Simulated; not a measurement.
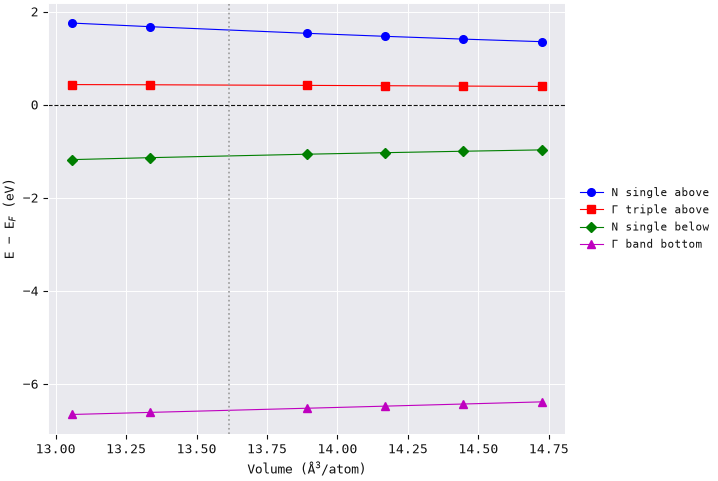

Levels at named k points against volume, from the Fermi level of each run. Each is named by its point, its degeneracy (spin aside) and its side of the Fermi level at the middle volume, where it is the nearest level on that side; the band bottom is the lowest valence level above the core-like shells. One run is left out (dotted line).

System: bcc V, space group Im-3m (No. 229), 1 atom in the primitive cell. The cell is scaled at fixed shape and fractional positions; at the middle volume, cubic a = 3.029 Å. PBE, all-electron LAPW, collinear spin, ferromagnetic start that ends with little or no moment, no spin-orbit coupling, 12×12×12 k mesh, Fermi-Dirac smearing of 0.05 eV.

```csv
volume,N single above (eV),Γ triple above (eV),N single below (eV),Γ band bottom (eV)
13.06 Å³/atom,1.75,0.43,−1.18,−6.66
13.34 Å³/atom,1.68,0.43,−1.14,−6.61
13.89 Å³/atom,1.53,0.41,−1.06,−6.52
14.17 Å³/atom,1.47,0.41,−1.03,−6.48
14.45 Å³/atom,1.41,0.40,−1.00,−6.43
14.72 Å³/atom,1.35,0.39,−0.97,−6.38
```

Estimate the levels at 13.61 Å³/atom.

Fits against the logarithm of the volume give +1.61 eV for N single above, +0.42 eV for Γ triple above, −1.10 eV for N single below and −6.56 eV for Γ band bottom. The run gives +1.60, +0.42, −1.10 and −6.57 eV; the largest miss is under 0.01 eV.

How does the occupied bandwidth scale with volume?

The Fermi level lies 6.66 eV above the band bottom at the smallest volume and 6.38 eV at the largest, a power law of about V^−0.35.

The Fermi level is that of this mesh and smearing. The pressure runs from 6 to −14 GPa along the series.

Timing: 7 timed runs behind this (PBE single point) took 4.5 to 6 s of wall time each (median 5.4 s), on 2 threads of AMD EPYC 9R14 (Zen 4). Launch command: `dft run input.yaml --threads 2 --pin off --max-ram 5120MiB --backend cpu --events-out ev --progress --plain --runs-dir out`. The hosts were shared, and the program was a development build.
